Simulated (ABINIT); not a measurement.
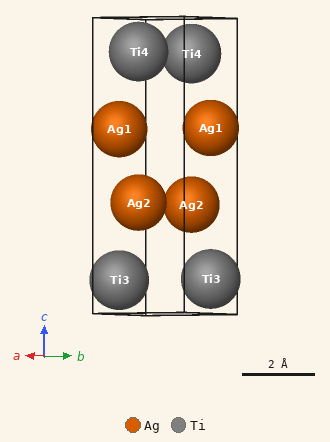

Fig. 1: The structure (spheres-only view of the cell of the calculation, seen at an oblique angle; atoms are numbered from 1 in the order of the input).

## Positron calculation, with input and output: TiAg (part 1 of 2)

- system: TiAg (P4/nmm, 4 atoms in the cell)
- method: Kohn-Sham DFT of a periodic cell, PBE, JTH PAW PBE v2.0, no spin polarisation (ABINIT 10.8.3)

The structure derives from a Materials Project entry. The geometry was changed: volume scaled by 1.04.

## Log
```
.Version 10.8.3 of ABINIT
 DATASET    1 : space group P4/n m m (#129); Bravais tP (primitive tetrag.)
================================================================================
 Values of the parameters that define the memory need for DATASET  1.
     intxc =       0    ionmov =       0      iscf =      17    lmnmax =      18
     lnmax =       6     mgfft =      54  mpssoang =       3    mqgrid =    3575
     natom =       4  nloc_mem =       2    nspden =       1   nspinor =       1
    nsppol =       1      nsym =      16    n1xccc =       1    ntypat =       2
    occopt =       4   xclevel =       2
       mpw =        1097          nfft =       21600          nkpt =          20
 PAW method is used; the additional fine FFT grid is defined by:
   mgfftf=        72    nfftf =     52488
================================================================================
================================================================================

 DATASET    2 : space group P4/n m m (#129); Bravais tP (primitive tetrag.)
================================================================================
 Values of the parameters that define the memory need for DATASET  2.
     intxc =       0    ionmov =       0      iscf =      17    lmnmax =      18
     lnmax =       6     mgfft =      54  mpssoang =       3    mqgrid =    3575
     natom =       4  nloc_mem =       2    nspden =       1   nspinor =       1
    nsppol =       1      nsym =      16    n1xccc =       1    ntypat =       2
    occopt =       2   xclevel =       2
       mpw =         547          nfft =       21600          nkpt =           1
 PAW method is used; the additional fine FFT grid is defined by:
   mgfftf=        72    nfftf =     52488
================================================================================
================================================================================

--------------------------------------------------------------------------------
------------- Echo of variables that govern the present computation ------------
--------------------------------------------------------------------------------
 -outvars: echo values of preprocessed input variables --------
            acell      1.8897261259E+00  1.8897261259E+00  1.8897261259E+00 Bohr
              amu      1.07868200E+02  4.78800000E+01
          chkprim           0
      chksymtnons           0
           diemac      1.20000000E+01
           diemix      9.00000000E-01
             ecut      1.30000000E+01 Hartree
           getden1          0
           getden2          1
              ixc          11
      ixcpositron1          1
      ixcpositron2          3
           jdtset        1    2
           kptopt1          1
           kptopt2          0
         kptrlatt        6    0    0      0    6    0      0    0    3
          kptrlen1     3.33577248E+01
          kptrlen2     3.00000000E+01
            natom           4
            nband1         28
            nband2          1
           ndtset           2
            ngfft          20      20      54
          ngfftdg          27      27      72
             nkpt1         20
             nkpt2          1
            nline1          4
            nline2         10
           nnsclo1          0
           nnsclo2          2
            nstep          80
             nsym          16
           ntypat           2
           occopt1          4
           occopt2          2
        optforces1          2
        optforces2          0
        optstress1          1
        optstress2          0
        pawecutdg      2.60000000E+01 Hartree
         positron1          0
         positron2          1
           prtden1          1
           prtden2          0
        prtebands           0
           prteig           0
            prtwf           0
            rprim      2.9420246272E+00  0.0000000000E+00  0.0000000000E+00
                       0.0000000000E+00  2.9420246272E+00  0.0000000000E+00
                       0.0000000000E+00  0.0000000000E+00  8.2397244520E+00
           shiftk1     0.00000000E+00  0.00000000E+00  0.00000000E+00
           shiftk2     5.00000000E-01  5.00000000E-01  5.00000000E-01
          spgroup         129
           toldfe1     0.00000000E+00 Hartree
           toldfe2     1.00000000E-07 Hartree
           tolsym      1.00000000E-06
           tolvrs1     1.00000000E-10
           tolvrs2     0.00000000E+00
           tsmear1     7.34986000E-03 Hartree
           tsmear2     1.00000000E-02 Hartree
            typat      1  1  2  2
           useylm           1
           xangst      1.4710123136E+00  0.0000000000E+00  5.1642357647E+00
                       0.0000000000E+00  1.4710123136E+00  3.0754886873E+00
                       1.4710123136E+00  0.0000000000E+00  9.6002677535E-01
                       0.0000000000E+00  1.4710123136E+00  7.2796976766E+00
            xcart      2.7798104005E+00  0.0000000000E+00  9.7589912449E+00
                       0.0000000000E+00  2.7798104005E+00  5.8118313224E+00
                       2.7798104005E+00  0.0000000000E+00  1.8141876790E+00
                       0.0000000000E+00  2.7798104005E+00  1.3756634888E+01
             xred      5.0000000000E-01  0.0000000000E+00  6.2674860000E-01
                       0.0000000000E+00  5.0000000000E-01  3.7325140000E-01
                       5.0000000000E-01  0.0000000000E+00  1.1651200000E-01
                       0.0000000000E+00  5.0000000000E-01  8.8348800000E-01
            znucl       47.00000   22.00000

================================================================================

 chkinp: Checking input parameters for consistency, jdtset=   1.

 chkinp: Checking input parameters for consistency, jdtset=   2.

================================================================================
== DATASET  1 ==================================================================

--- !DatasetInfo
iteration_state: {dtset: 1, }
dimensions: {natom: 4, nkpt: 20, mband: 28, nsppol: 1, nspinor: 1, nspden: 1, mpw: 1097, }
cutoff_energies: {ecut:  13.0, pawecutdg:  26.0, }
electrons: {nelect:   4.60000000E+01, charge:   0.00000000E+00, occopt:   4.00000000E+00, tsmear:   7.34986000E-03, }
meta: {optdriver: 0, ionmov: 0, optcell: 0, iscf: 17, paral_kgb: 0, }
...

 Exchange-correlation functional for the present dataset will be:
  GGA: Perdew-Burke-Ernzerhof functional - ixc=11
  J.P.Perdew, K.Burke, M.Ernzerhof, PRL 77, 3865 (1996)

 Real(R)+Recip(G) space primitive vectors, cartesian coordinates (Bohr,Bohr^-1):
 R(1)=  5.5596208  0.0000000  0.0000000  G(1)=  0.1798684  0.0000000  0.0000000
 R(2)=  0.0000000  5.5596208  0.0000000  G(2)=  0.0000000  0.1798684  0.0000000
 R(3)=  0.0000000  0.0000000 15.5708226  G(3)=  0.0000000  0.0000000  0.0642227
 Unit cell volume ucvol=  4.8128453E+02 bohr^3
 Angles (23,13,12)=  9.00000000E+01  9.00000000E+01  9.00000000E+01 degrees

 Coarse grid specifications (used for wave-functions):

 getcut: wavevector=  0.0000  0.0000  0.0000  ngfft=  20  20  54
         ecut(hartree)=     13.000   => boxcut(ratio)=   2.13671

 Fine grid specifications (used for densities):

 getcut: wavevector=  0.0000  0.0000  0.0000  ngfft=  27  27  72
         ecut(hartree)=     26.000   => boxcut(ratio)=   2.01451

--- Pseudopotential description ------------------------------------------------
- pspini: atom type   1  psp file is ./Ag.GGA_PBE-JTH.xml
 Pseudopotential format is: paw10
 basis_size (lnmax)=  6 (lmn_size= 18), orbitals=   0   0   1   1   2   2
 Spheres core radius: rc_sph= 2.51516130
 Shapefunction is BESSEL type: shapef(r,l)=aa(1,l)*jl(q(1,l)*r)+aa(2,l)*jl(q(2,l)*r)
 Radius for shape functions =  2.20290272
 Compensation charge density is not taken into account in XC energy/potential

- pspini: atom type   2  psp file is ./Ti.GGA_PBE-JTH.xml
 Pseudopotential format is: paw10
 basis_size (lnmax)=  6 (lmn_size= 18), orbitals=   0   0   1   1   2   2
 Spheres core radius: rc_sph= 2.30802695
 Shapefunction is BESSEL type: shapef(r,l)=aa(1,l)*jl(q(1,l)*r)+aa(2,l)*jl(q(2,l)*r)
 Radius for shape functions =  2.01037111
 Compensation charge density is not taken into account in XC energy/potential

   6.06596402E+03                                ecore*ucvol(ha*bohr**3)
--------------------------------------------------------------------------------

================================================================================

--- !BeginCycle
iteration_state: {dtset: 1, }
solver: {iscf: 17, nstep: 80, nline: 4, wfoptalg: 10, }
tolerances: {tolvrs: 1.00E-10, }
...

     iter   Etot(hartree)      deltaE(h)  residm     nres2
 ETOT  1  -191.34303577699    -1.913E+02 8.229E+00 4.063E+01
 ETOT  2  -195.70838580663    -4.365E+00 2.612E-01 1.200E+02
 ETOT  3  -193.77966504890     1.929E+00 2.418E-01 1.146E+01
 ETOT  4  -193.82391249783    -4.425E-02 1.433E-01 6.171E+00
 ETOT  5  -193.75198571278     7.193E-02 5.178E-02 1.850E-01
 ETOT  6  -193.74871355122     3.272E-03 2.294E-02 1.052E-01
 ETOT  7  -193.74853143170     1.821E-04 2.997E-03 2.322E-02
 ETOT  8  -193.74852268646     8.745E-06 2.799E-03 7.074E-03
 ETOT  9  -193.74845642761     6.626E-05 5.461E-04 1.003E-04
 ETOT 10  -193.74845846951    -2.042E-06 3.435E-04 1.176E-05
 ETOT 11  -193.74845845751     1.200E-08 5.714E-04 7.138E-06
 ETOT 12  -193.74845840209     5.542E-08 6.079E-04 1.246E-07
 ETOT 13  -193.74845840498    -2.892E-09 9.389E-04 6.396E-08
 ETOT 14  -193.74845840435     6.341E-10 6.497E-04 1.997E-08
 ETOT 15  -193.74845840434     5.855E-12 1.310E-03 3.936E-10
 ETOT 16  -193.74845840435    -6.906E-12 5.291E-04 9.164E-12

 At SCF step   16       nres2   =  9.16E-12 < tolvrs=  1.00E-10 =>converged.

 Cartesian components of stress tensor (hartree/bohr^3)
  sigma(1 1)=  5.90058876E-05  sigma(3 2)=  0.00000000E+00
  sigma(2 2)=  5.90058876E-05  sigma(3 1)=  0.00000000E+00
  sigma(3 3)=  5.24739423E-05  sigma(2 1)=  0.00000000E+00

--- !ResultsGS
iteration_state: {dtset: 1, }
comment   : Summary of ground state results
lattice_vectors:
- [  5.5596208,   0.0000000,   0.0000000, ]
- [  0.0000000,   5.5596208,   0.0000000, ]
- [  0.0000000,   0.0000000,  15.5708226, ]
lattice_lengths: [   5.55962,    5.55962,   15.57082, ]
lattice_angles: [ 90.000,  90.000,  90.000, ] # degrees, (23, 13, 12)
lattice_volume:   4.8128453E+02
convergence: {deltae: -6.906E-12, res2:  9.164E-12, residm:  5.291E-04, diffor: null, }
etotal    :  -1.93748458E+02
entropy   :   0.00000000E+00
fermie    :   2.02522572E-01
cartesian_stress_tensor: # hartree/bohr^3
- [  5.90058876E-05,   0.00000000E+00,   0.00000000E+00, ]
- [  0.00000000E+00,   5.90058876E-05,   0.00000000E+00, ]
- [  0.00000000E+00,   0.00000000E+00,   5.24739423E-05, ]
pressure_GPa:  -1.6720E+00
xred      :
- [  5.0000E-01,   0.0000E+00,   6.2675E-01, Ag]
- [  0.0000E+00,   5.0000E-01,   3.7325E-01, Ag]
- [  5.0000E-01,   0.0000E+00,   1.1651E-01, Ti]
- [  0.0000E+00,   5.0000E-01,   8.8349E-01, Ti]
cartesian_forces: # hartree/bohr
- [ -0.00000000E+00,   7.09455675E-32,   1.64532999E-03, ]
- [ -0.00000000E+00,   7.09455675E-32,  -1.64532999E-03, ]
- [ -4.54051632E-30,  -4.61146189E-30,  -1.51700356E-03, ]
- [  4.54051632E-30,   4.46957075E-30,   1.51700356E-03, ]
force_length_stats: {min:   1.51700356E-03, max:   1.64532999E-03, mean:   1.58116678E-03, }
...

 Integrated electronic density in atomic spheres:
 ------------------------------------------------
 Atom  Sphere_radius  Integrated_density
    1        2.51516          9.81440702
    2        2.51516          9.81440702
    3        2.30803         10.09990835
    4        2.30803         10.09990835

================================================================================

 ----iterations are completed or convergence reached----

 Mean square residual over all n,k,spin=   17.506E-07; max=  52.914E-05
 reduced coordinates (array xred) for    4 atoms
       0.500000000000      0.000000000000      0.626748600000
       0.000000000000      0.500000000000      0.373251400000
       0.500000000000      0.000000000000      0.116512000000
       0.000000000000      0.500000000000      0.883488000000
 rms dE/dt=  1.4226E-02; max dE/dt=  2.5619E-02; dE/dt below (all hartree)
    1       0.000000000000      0.000000000000     -0.025619141381
    2       0.000000000000      0.000000000000      0.025619141381
    3       0.000000000000      0.000000000000      0.023620993304
    4      -0.000000000000     -0.000000000000     -0.023620993304

 cartesian coordinates (angstrom) at end:
    1      1.47101231360000     0.00000000000000     5.16423576467677
    2      0.00000000000000     1.47101231360000     3.07548868732323
    3      1.47101231360000     0.00000000000000     0.96002677535142
    4      0.00000000000000     1.47101231360000     7.27969767664858

 cartesian forces (hartree/bohr) at end:
    1     -0.00000000000000     0.00000000000000     0.00164532999269
    2     -0.00000000000000     0.00000000000000    -0.00164532999269
    3     -0.00000000000000    -0.00000000000000    -0.00151700356241
    4      0.00000000000000     0.00000000000000     0.00151700356241
 frms,max,avg= 9.1363839E-04 1.6453300E-03   0.000E+00  0.000E+00  0.000E+00 h/b

 cartesian forces (eV/Angstrom) at end:
    1     -0.00000000000000     0.00000000000000     0.08460626996220
    2     -0.00000000000000     0.00000000000000    -0.08460626996220
    3     -0.00000000000000    -0.00000000000000    -0.07800745960092
    4      0.00000000000000     0.00000000000000     0.07800745960092
 frms,max,avg= 4.6981175E-02 8.4606270E-02   0.000E+00  0.000E+00  0.000E+00 e/A
 length scales=  1.889726125908  1.889726125908  1.889726125908 bohr
              =  1.000000000000  1.000000000000  1.000000000000 angstroms
 Fermi (or HOMO) energy (hartree) =   0.20252   Average Vxc (hartree)=  -0.42199
 Eigenvalues (hartree) for nkpt=  20  k points:
 kpt#   1, nband= 28, wtk=  0.00926, kpt=  0.0000  0.0000  0.0000 (reduced coord)
  -1.89106   -1.88712   -1.02195   -1.01342   -1.01342   -1.00929   -1.00746   -1.00746
  -0.05654   -0.01792   -0.01412    0.00999    0.01754    0.03694    0.03694    0.04572
   0.06497    0.06910    0.06910    0.07645    0.07730    0.15167    0.16841    0.20991
   0.24543    0.24543    0.26162    0.29217
      occupation numbers for kpt#   1
   2.00000    2.00000    2.00000    2.00000    2.00000    2.00000    2.00000    2.00000
   2.00000    2.00000    2.00000    2.00000    2.00000    2.00000    2.00000    2.00000
   2.00000    2.00000    2.00000    2.00000    2.00000    2.00000    2.00000    0.00781
   0.00000    0.00000    0.00000    0.00000
 prteigrs : prtvol=0 or 1, do not print more k-points.
```

Timing: the ABINIT run behind this (4 atoms in its input) took 34 s of wall time on one thread of Arm Neoverse V1. Command: `abinit run.abi > log 2>&1`. The host was shared with other jobs, which can slow a run.
